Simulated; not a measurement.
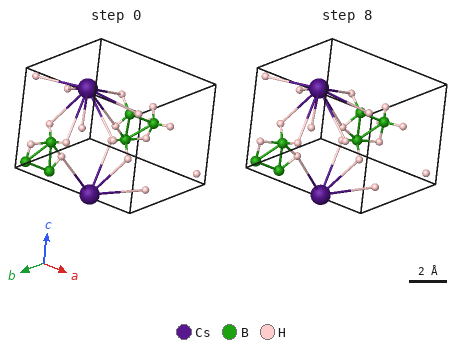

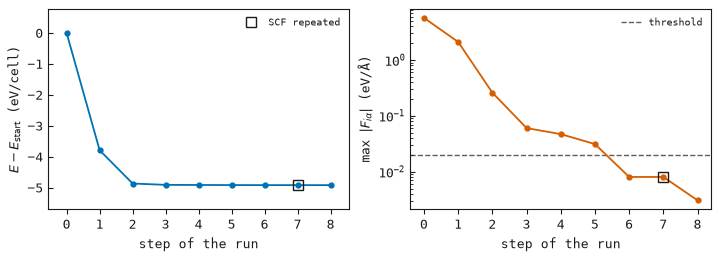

First and last geometry of a relaxation of a crystal of CsB3H8 (set up in Ama2), with the history of the run. Style: ball-and-stick. Shown: the cell of the calculation (origin shifted), from a free direction.

Computed with an electronic-structure code, DFT, PBE, plane-wave PAW, default files, scalar-relativistic.

Input
```yaml
crystal:
  lattice:
    - [8.8723, 0.0, 0.0]
    - [0.0, 4.3346, 3.71495]
    - [0.0, -4.3346, 3.71495]
  atoms:
    - { symbol: Cs, position: [0.25, 0.82249, 0.17751] }
    - { symbol: Cs, position: [0.75, 0.17751, 0.82249] }
    - { symbol: B, position: [0.3533, 0.21, 0.758] }
    - { symbol: B, position: [0.6467, 0.758, 0.21] }
    - { symbol: B, position: [0.1467, 0.21, 0.758] }
    - { symbol: B, position: [0.8533, 0.758, 0.21] }
    - { symbol: B, position: [0.25, 0.409, 0.607] }
    - { symbol: B, position: [0.75, 0.607, 0.409] }
    - { symbol: H, position: [0.116, 0.344, 0.662] }
    - { symbol: H, position: [0.884, 0.662, 0.344] }
    - { symbol: H, position: [0.384, 0.344, 0.662] }
    - { symbol: H, position: [0.616, 0.662, 0.344] }
    - { symbol: H, position: [0.112, 0.033, 0.691] }
    - { symbol: H, position: [0.888, 0.691, 0.033] }
    - { symbol: H, position: [0.388, 0.033, 0.691] }
    - { symbol: H, position: [0.612, 0.691, 0.033] }
    - { symbol: H, position: [0.114, 0.303, 0.967] }
    - { symbol: H, position: [0.886, 0.967, 0.303] }
    - { symbol: H, position: [0.386, 0.303, 0.967] }
    - { symbol: H, position: [0.614, 0.967, 0.303] }
    - { symbol: H, position: [0.25, 0.343, 0.393] }
    - { symbol: H, position: [0.75, 0.393, 0.343] }
    - { symbol: H, position: [0.25, 0.606, 0.656] }
    - { symbol: H, position: [0.75, 0.656, 0.606] }
kpoints:
  mp_grid: { grid: [3, 5, 5] }
scf:
  occupations: { method: fermi_dirac, width: 0.05 }
hamiltonian:
  xc: pbe
  pseudopotentials: { kind: paw }
output:
  forces: true
  stress: true
  populations: true
  efg:
    quadrupole_moments_barn: { Cs: -0.00343, B: 0.04059, H: 0.00285783 }
    contact_densities: true
  write_density: true
  write_potential: true
  elf: true
  volumetric_format: npy
relax:
  f_tol: 0.02
  max_steps: 60
```

Launched with:
```bash
dft run input.yaml --threads 1 --pin off --max-ram 2560MiB --backend cpu --events-out ev --progress --plain --runs-dir out
```

Q: Read the history and describe the run.

A: It converged. Over 7 accepted moves (8 points after the start) the energy falls by 4.915 eV per cell of the calculation. Largest force component: 5.7 eV/Å at the start, 0.0031 eV/Å at the end. 1 step only repeated the SCF at the same geometry. The largest moves, 0.27 Å, are those of H9, H10, H11 and H12. H9 goes along [−3 1 −2]. Largest moves by element: H 0.27 Å, B 0.11 Å, Cs 0.02 Å. The cell stays as it was. Among the contacts that change: B3–H11 1.043 → 1.268 Å, B7–H11 1.298 → 1.470 Å, Cs1–H10 3.543 → 3.395 Å, B3–H15 1.069 → 1.213 Å. Bond angles that change, for instance: B6–H10–B8 98.5° → 80.3°, H10–B8–H12 132.6° → 150.6°, H12–B4–H16 117.8° → 103.3°. The space group (tolerance 0.01 Å) goes from Ama2 (No. 40) to Cmcm (No. 63). The run took 98 s on 1 thread of Intel(R) Xeon(R) 6975P-C (Granite Rapids), with other jobs on the host, peak memory 0.63 GiB.
